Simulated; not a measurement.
**Energy of SrTiO₃ along a strain of the cell**

System: SrTiO₃ (Cmmm, 5 atoms in the cell).
Method: DFT PBEsol, scalar-relativistic, plane waves, PAW, no spin polarisation.

The 8 runs differ only in the geometry, by a strain of the cell at fixed fractional positions. Against run 5, the strain is εyy = −0.01 η, εyz = η and εzz = −0.01 η. The structure derives from an entry of the Crystallography Open Database.

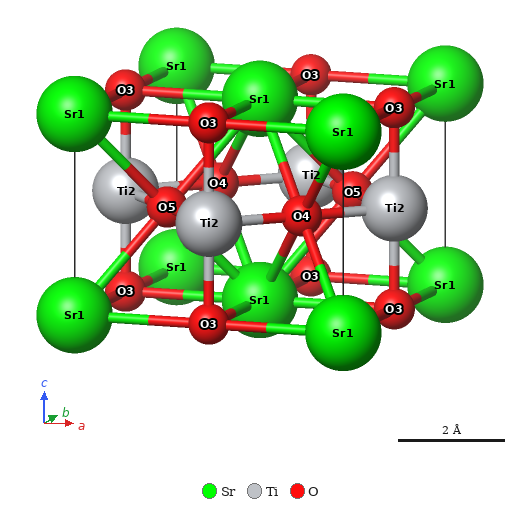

Figure 1. The structure of run 5 (ball-and-stick view of the cell 2 times as large as that of the calculation, set on its symmetry axes, seen slightly off an axis; atoms are numbered from 1 in the order of the input).

## Input of run 5
```yaml
crystal:
  lattice:
    - [3.8911201355, 0.0, 0.0]
    - [0.0, 3.8911201355, 0.029183401]
    - [0.0, 0.029183401, 3.8911201355]
  atoms:
    - { symbol: Sr, position: [0.0, 0.0, 0.0] }
    - { symbol: Ti, position: [0.5, 0.5, 0.5] }
    - { symbol: O, position: [0.0, 0.5, 0.5] }
    - { symbol: O, position: [0.5, 0.0, 0.5] }
    - { symbol: O, position: [0.5, 0.5, 0.0] }
basis:
  ecutwfc: 420
kpoints:
  mp_grid: { grid: [8, 8, 8] }
hamiltonian:
  xc: pbesol
scf:
  occupations: { method: gaussian, width: 0.05 }
output:
  forces: true
  stress: true
  eigenvalues: true
```

Command:
```bash
dft run input.yaml --threads 1 --pin off --max-ram 2560MiB --backend cpu --events-out ev --progress --plain --runs-dir out
```

Run 6 differs from it as follows:
```diff
-    - [0.0, 3.8911201355, 0.029183401]
-    - [0.0, 0.029183401, 3.8911201355]
+    - [0.0, 3.8911201355, 0.0486390017]
+    - [0.0, 0.0486390017, 3.8911201355]
```

## Results, with one run withheld

| run | strain parameter η (%) | free energy per atom, from the lowest run given (meV) | pressure (GPa) | gap on the mesh (eV) |
| --- | --- | --- | --- | --- |
| 1 | −2.7502 | 6.65 | 0.13 | 1.75 |
| 2 | −1.7501 | 1.58 | 0.03 | 1.80 |
| 3 | −0.5000 | 0.00 | 0.00 | 1.84 |
| 4 | −0.2500 | 0.34 | 0.01 | 1.83 |
| 5 | 0.0000 | 0.86 | 0.02 | 1.82 |
| 6 | 0.5000 | ? | ? | ? |
| 7 | 0.7500 | 3.71 | 0.07 | 1.78 |
| 8 | 1.0001 | 5.07 | 0.10 | 1.76 |

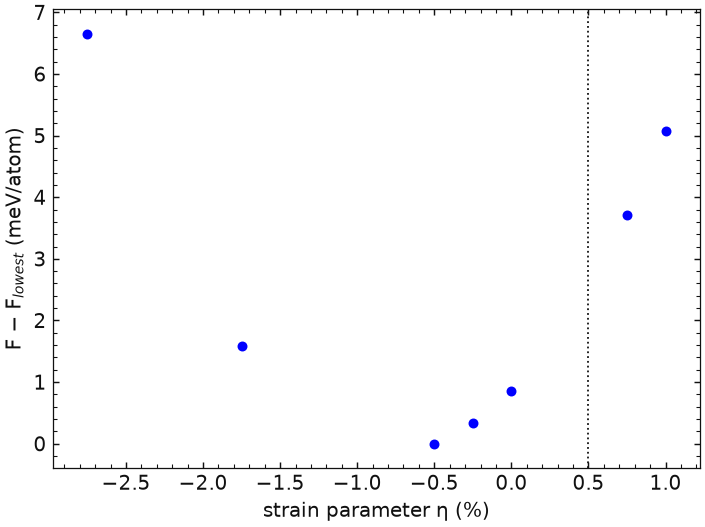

Figure 2. Free energy per atom of the runs given; the dotted line marks run 6.

Fit the runs given and predict run 6.

A cubic polynomial in the coordinate, fitted to the 7 runs given, misses them by at most 0.01 meV per atom. With x = η + 0.5000, it reads F = 0.011189 + 0.85832 x + 1.6834 x² − 0.0041348 x³ (meV per atom). At run 6 it gives 2.55 meV per atom, and the run itself gives 2.53. The fit has its minimum at η = −0.7547 %. The gap on the mesh lies between 1.75 eV (run 1) and 1.84 eV (run 3); run 6 has 1.79 eV. These are gaps of this functional on this mesh, which can miss the band edges; they aren't the measured gap.

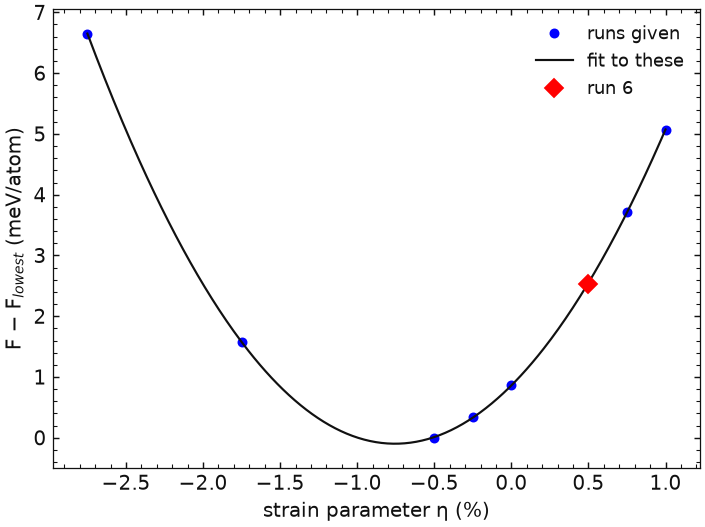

Figure 3. The fit and the withheld run.

## Output, shortened to warnings, some set-up lines, iterations and results (run 6)
```
Basis set: ecut = 420 eV, 1189 PW (Γ), exchange–correlation on 54×54×54 points (8 copies of the dense FFT grid, shifted against one another)
Symmetry: 8 space group operations
k-points: 105 of 512
Initial density: superposition of atomic densities (neutral atoms: chi_scale 0, normalization atom), corrected by the library's trained network
[...]
SCF iter   1: F=—  HF=-7657.260307 eV  |F-HF|=—  |Δ(HF+E_count)|=         —  Δρ=1.69e-2  dr2=1.41e-1  ethr=1.77e-3  ⟨swp⟩=7.2  Hψ=13624  notcnv=0
SCF iter   2: F=—  HF=-7657.232109 eV  |F-HF|=—  |Δ(HF+E_count)|=   2.82e-2  Δρ=4.29e-3  dr2=1.22e-2  ethr=3.52e-4  ⟨swp⟩=2.0  Hψ=4616  notcnv=0  defer=104
SCF iter   3: F=—  HF=-7657.230212 eV  |F-HF|=—  |Δ(HF+E_count)|=   1.90e-3  Δρ=1.37e-3  dr2=1.18e-3  ethr=3.06e-5  ⟨swp⟩=2.4  Hψ=3647  notcnv=0  defer=105
SCF iter   4: F=—  HF=-7657.230060 eV  |F-HF|=—  |Δ(HF+E_count)|=   1.52e-4  Δρ=1.27e-4  dr2=4.19e-6  ethr=2.95e-6  ⟨swp⟩=2.0  Hψ=2845  notcnv=0  defer=105
SCF iter   5: F=—  HF=-7657.229837 eV  |F-HF|=—  |Δ(HF+E_count)|=   2.22e-4  Δρ=2.71e-5  dr2=2.89e-7  ethr=1.05e-8  ⟨swp⟩=2.0  Hψ=4616  notcnv=0  defer=105
SCF iter   6: F=-7657.229838 eV  HF=-7657.229838 eV  |F-HF|=2.08e-8  |Δ(HF+E_count)|=   3.37e-7  Δρ=5.37e-6  dr2=1.70e-8  ethr=2.50e-10  ⟨swp⟩=9.9  Hψ=12944  notcnv=0
SCF 1 converged in 6 iterations: F = -7657.229838 eV  dr2 = 1.70e-8
SCF converged after 6 iterations
Free energy (F): -7657.229838 eV
Harris-Foulkes:  -7657.229838 eV  (|F-HF|=2.08e-8)
Internal energy: -7657.229838 eV  (E = F + TS)
E sigma→0 (E₀):  -7657.229838 eV
Fermi energy:    10.918653 eV
--- Per-component energies (eV) ---
  E_band       = -201.974951
  E_kinetic    = 1046.240984
  E_local      = -2366.845299  (includes V_loc(G=0)·N_el)
  E_nonlocal   = 351.506101
  E_hartree    = 825.503574
  E_xc         = -491.046553
  E_vxc        = -569.051866  (∫ρ·V_xc dr)
  E_paw        = -4121.209482  (= ΣΔE_a)
  E_vpaw       = -314.841404  (= ΣTr[D̂ρ^β])
  E_aug_tail   = 0.007548  (compensation charges beyond the density's cutoff)
  E_ewald      = -2901.766305
  E_core_change = 0.379595  (= ΣΔE_core)
  E_smearing   = -0.000000  (= −TS)
  E_closure    = -0.000000  (closes the sum)
  Σ components = -7657.229838   (vs F -7657.229838, Δ=0.00e0)
--- Forces (eV/Å), atoms counted from 1 ---
  atom   1  Sr     0.00000000     0.00000000     0.00000000
  atom   2  Ti     0.00000000    -0.00000000    -0.00000000
  atom   3  O      0.00000000     0.00000000     0.00000000
  atom   4  O     -0.00000000    -0.00000000    -0.00000000
  atom   5  O     -0.00000000    -0.00000000     0.00000000
  max |Σ_I F_I| component: 7.10e-30 eV/Å
--- Stress (GPa, compression-positive) ---
        0.033359       0.000000       0.000000
        0.000000       0.055340      -2.861493
        0.000000      -2.861493       0.055340
  P = ⅓ Tr σ = 0.0480 GPa (0.480 kbar)
```

Time and hardware: 7 timed runs behind this (PBEsol single point; inputs of 5 atoms) took 8.5 to 8.7 s of wall time each (median 8.6 s), on one thread of Arm Neoverse V1. The hosts were shared, and the program was a development build.
